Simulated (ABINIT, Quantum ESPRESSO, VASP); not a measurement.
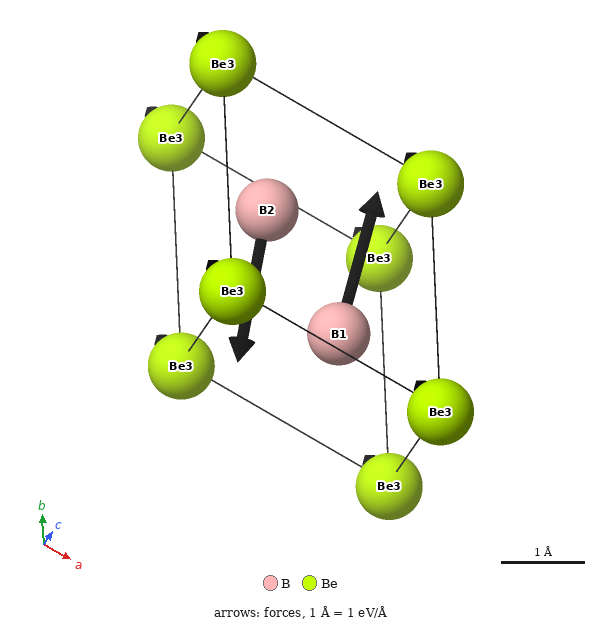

BeB₂ (3 atoms) with its atoms moved off their places at random, by some hundredths of an ångström. The arrows are the forces from ABINIT (JTH PAW PBE v2.0). The parent cell is a structure listed in the Materials Project. It needn't be the stable form of this composition.

```
B Be
1.0
     2.92969    0.00000    0.00000
    -1.46485    2.53719    0.00000
     0.00000    0.00000    2.87733
B Be
2 1
Direct
  0.65320 0.31093 0.48612
  0.32251 0.67472 0.49864
  0.99713 0.97803 0.01187
```

The same cell was run in three programs or potential sets. Alike in all runs: functional PBE; k mesh 10 × 10 × 9 on the run's cell of 3 atoms; occupations fermi-dirac, width 0.05 eV; no spin polarisation; no spin-orbit coupling. The table gives the size of the force on each atom, with the net force on the cell removed.

```tsv
program	force on B1 (eV/Å)	force on B2 (eV/Å)	force on Be3 (eV/Å)
ABINIT (JTH PAW PBE v2.0)	1.468	1.575	0.169
VASP (PBE potentials, release 64 B, Be)	1.463	1.573	0.176
Quantum ESPRESSO (SSSP 1.3 efficiency)	?	?	?
```

**What does Quantum ESPRESSO (SSSP 1.3 efficiency) give?**

1.440 eV/Å on B1, 1.549 eV/Å on B2 and 0.174 eV/Å on Be3. The medians of the other rows are 1.466, 1.574, 0.173 eV/Å.

**How well do the programs agree?**

The force on B2, the largest, spans 1.549 to 1.575 eV/Å. Against the median force vectors, the rows deviate by 0.005 eV/Å rms as a rule, and Quantum ESPRESSO (SSSP 1.3 efficiency) most, by 0.019 eV/Å. With one functional throughout, the spread comes from potentials, basis sets and numerical settings. Deviations count direction as well as size.

Wall-clock times with 3 atoms in the input: PBE single point in Quantum ESPRESSO, 60 s on one thread of Arm Neoverse V1. The hosts were shared with other jobs, which can slow a run. The version of Quantum ESPRESSO was 7.5.
